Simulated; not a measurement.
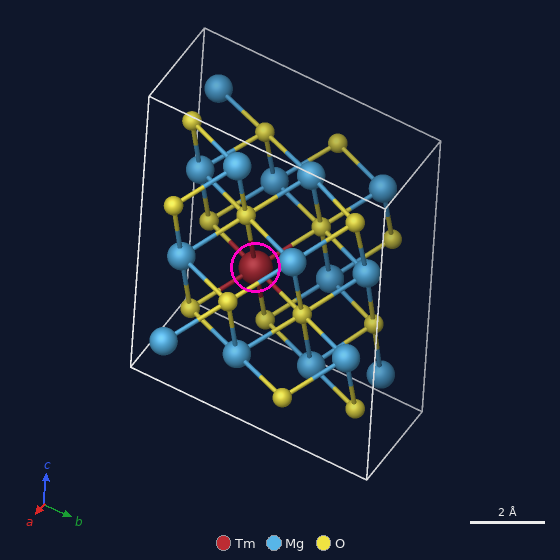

View slightly off an axis, drawn as a ball-and-stick model. The parallelepiped is the supercell. The host is MgO, in a cell of 32 sites, and the cell carries a charge of +1. A ring marks the defect's site.

Name the defect and give its surroundings.

Answer. Thulium on a magnesium site (a substitutional impurity). It is bonded to six O in an octahedral arrangement at about 2.2 Å.

The atoms were relaxed in the host's cell with DFT PBE+U, scalar-relativistic, plane waves, PAW.

The PBE+U relaxation behind this (32 atoms in its input) took 53 s on 8 threads of Arm Neoverse V1, with a peak memory of 2.1 GiB. The machine was shared, so the time is rough. The program was a development build.
